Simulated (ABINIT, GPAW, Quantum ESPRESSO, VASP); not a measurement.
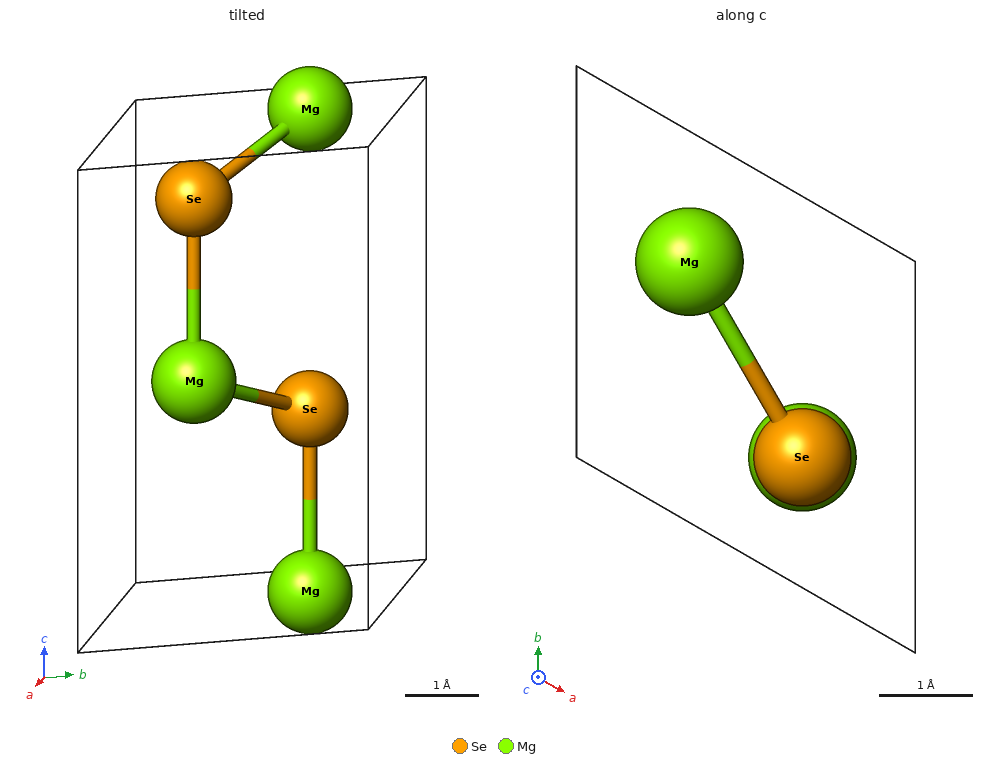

MgSe, wurtzite, space group P6₃mc (No. 186), a = 4.221 Å, b = 4.221 Å, c = 6.817 Å, α = 90.00°, β = 90.00°, γ = 120.00°. The crystal in a ball-and-stick representation, seen slightly off an axis and along the c axis. Atoms at the boundary of the conventional unit cell (the box) are drawn once for each face, edge or corner they touch. The cell is a structure listed in the Materials Project. It needn't be the stable form of this composition.

One fixed geometry in four programs or potential sets. Alike in all runs: functional PBE; k mesh 7 × 7 × 4 on the run's cell of 4 atoms; occupations fermi-dirac, width 0.05 eV; no spin polarisation; no spin-orbit coupling.

| program | gap (eV) | pressure (GPa) |
| --- | --- | --- |
| ABINIT (JTH PAW PBE v2.0) | 2.67 | 1.0 |
| VASP (PBE potentials, release 64 Se, Mg) | ? | ? |
| GPAW (PAW data 1.2.1) | 2.68 | 1.1 |
| Quantum ESPRESSO (SSSP 1.3 efficiency) | 2.66 | 1.0 |

> Estimate the row of VASP (PBE potentials, release 64 Se, Mg).

A gap of 2.66 eV and a pressure of 1.1 GPa. The other rows span 2.66 to 2.68 eV and 1.0 to 1.1 GPa.

> Is this cell larger or smaller than the equilibrium cell of this functional?

Smaller: all pressures given are positive (1.0 to 1.1 GPa), so its volume would grow, if only a little in a stiff crystal.

Gaps are the least found on the k-mesh; a mesh with odd divisions misses some points on the zone boundary, so where the band edges lie there the true gap is smaller. Plane-wave pressures hold the error of each finite cutoff.

Wall time with 4 atoms in the input: PBE single point in Quantum ESPRESSO, 47 s on one thread. Time covers all that its run computed. The hosts were shared with other jobs. Quantum ESPRESSO was version 7.5.
